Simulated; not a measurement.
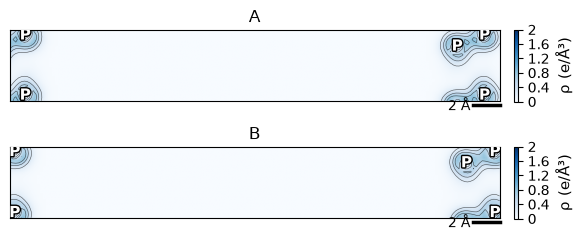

P. The valence charge density (pseudo) of two cells that differ in size and shape, on the (100) plane of each (indices in the axes of the calculation cell), at one length scale and on one colour scale; one has 124.7 and the other 138.5 Å³ an atom.

The calculation used an electronic-structure code, DFT PBEsol, scalar-relativistic, plane waves, PAW.

In a PAW calculation such maps are meaningful between the atoms, not at the nuclei.

### Which is the denser cell? Describe the effect of the change.

Panel A is the smaller cell, by 10 % in volume. From the larger cell to the smaller, one P–P contact goes from 2.30 to 2.20 Å, and the density at its midpoint from 0.68 to 0.78 e/Å³; the pressure goes from −0.5 to 0.8 GPa; the Kohn–Sham gap goes from 0.68 eV to 0.75 eV.

Time and hardware: of two timed runs behind this (PBEsol single point; inputs of 4 atoms), the shorter took 28 s of wall time and the longer 29 s, on one thread of AMD EPYC (Zen 3). The hosts were shared, so the times are rough. The program was a development build.
